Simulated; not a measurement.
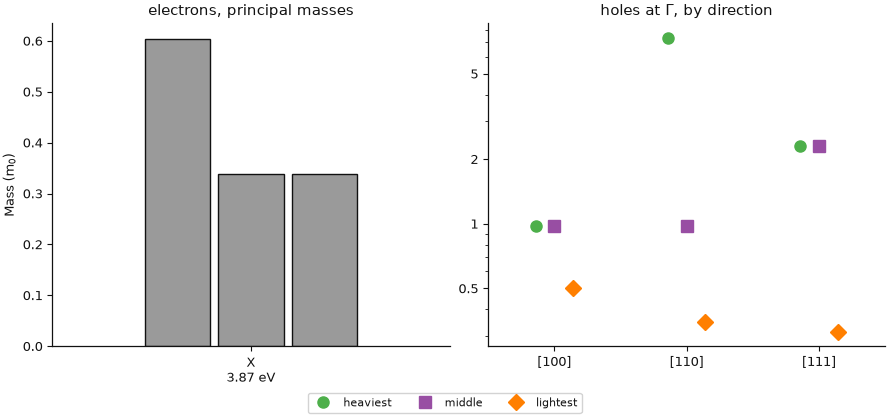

Effective masses at the band extrema of antifluorite-type Li2S, space group Fm-3m (No. 225), 3 atoms in the primitive cell, in a cell relaxed beforehand (cubic a = 5.689 Å), in units of the free-electron mass, from finite differences of the levels. Left, the three principal masses of each conduction valley, with its energy above the valence top; right, the masses of the bands that meet at the valence top.

r2SCAN, built-in PAW set, no spin polarisation, no spin-orbit coupling, 8×8×8 k mesh, 500 eV cutoff.

Question: What are the masses of the lowest valley?

Answer: It lies at X, 3.87 eV above the valence top, with one mass of 0.604 and two of 0.338. Its 3 equivalent valleys give a density-of-states mass N^(2/3) (m1 m2 m3)^(1/3) = 0.853, and averaged over them a conductivity mass 3/(1/m1 + 1/m2 + 1/m3) = 0.396.

Question: How do the hole masses depend on direction?

Answer: Along [100] 0.975, 0.975 and 0.503; along [110] 7.33, 0.975 and 0.347; along [111] 2.31, 2.31 and 0.315.

The PAW data sets were made with another functional. LDA, GGA and most meta-GGA functionals understate gaps. Without spin-orbit coupling the bands that meet at the top aren't the heavy and light holes of experiment. An understated gap makes light masses too light.

Cost: the run behind this (3 atoms in its input) took 4 s (wall time) on one thread of Arm Neoverse V1, with a peak memory of 0.35 GiB. Launch command: `dft run input.yaml --threads 1 --pin off --max-ram 3072MiB --backend cpu --events-out ev --progress --plain --runs-dir out`. The host was shared, so the time is rough. The program was a development build.
